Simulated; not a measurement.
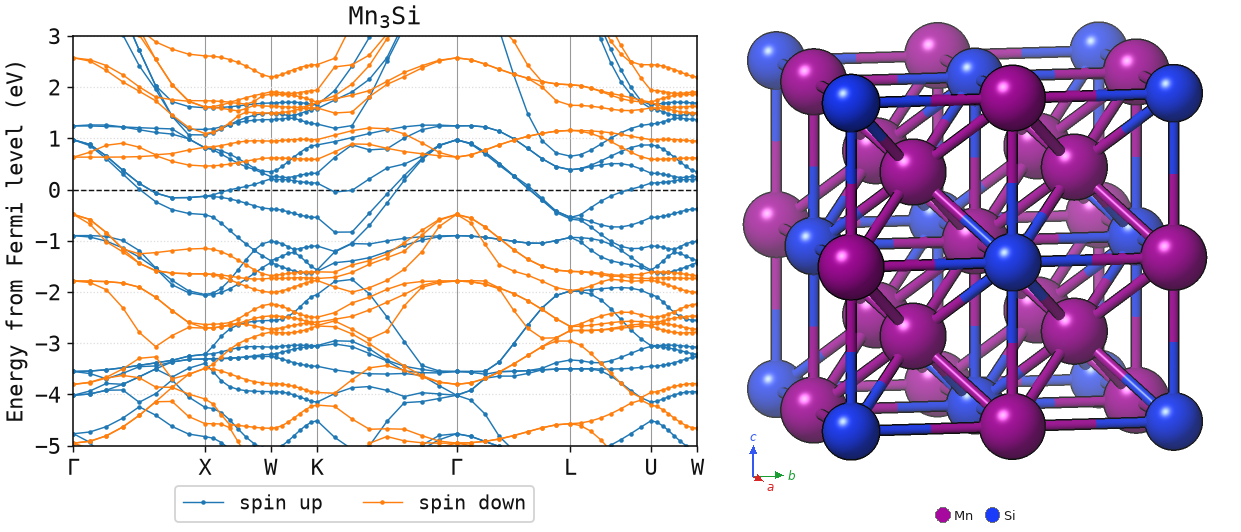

Band structure, beside the structure. Energies are counted from the Fermi level. The path runs straight from each named point to the next.

System: Mn3Si, space group Fm-3m (No. 225), 4 atoms in the primitive cell.

```
Mn Si
1.0
     0.00000    2.86100    2.86100
     2.86100    0.00000    2.86100
     2.86100    2.86100    0.00000
Mn Si
3 1
Direct
  0.75000 0.75000 0.75000
  0.25000 0.25000 0.25000
  0.50000 0.50000 0.50000
  0.00000 0.00000 0.00000
```

Computed with an electronic-structure code: r2SCAN, all-electron LAPW, collinear spin, no spin-orbit coupling, 8×8×8 k mesh, Fermi-Dirac smearing of 0.05 eV.

> Metal or insulator? Look at both spins.

A half-metal: spin-up bands cross the Fermi level, while the spin-down bands leave a gap of 0.94 eV along the path around it. The cell's moment is 1.0 μB, a whole number as a half-metal requires.

> Which levels at W lie nearest to the Fermi level?

At W the nearest levels lie 0.38 eV below and 0.21 eV above the Fermi level.

The run ends ferrimagnetic, with 1.00 μB a cell. The magnetic state is the one that this start led to; another may lie lower. The cell is at −5 GPa in this functional. Bands are joined in order of energy, so crossings between the computed points show as kinks or gaps.

Time and hardware: the r2SCAN band structure behind this (4 atoms in its input) took 4.4 min of wall time on 4 threads of AMD EPYC 7R13 (Zen 3), with a peak memory of 1.1 GiB. Launch command: `dft run input.yaml --threads 4 --pin off --max-ram 12288MiB --backend cpu --events-out ev --progress --plain --runs-dir out`. The host was shared, so the time is rough. The program was a development build.
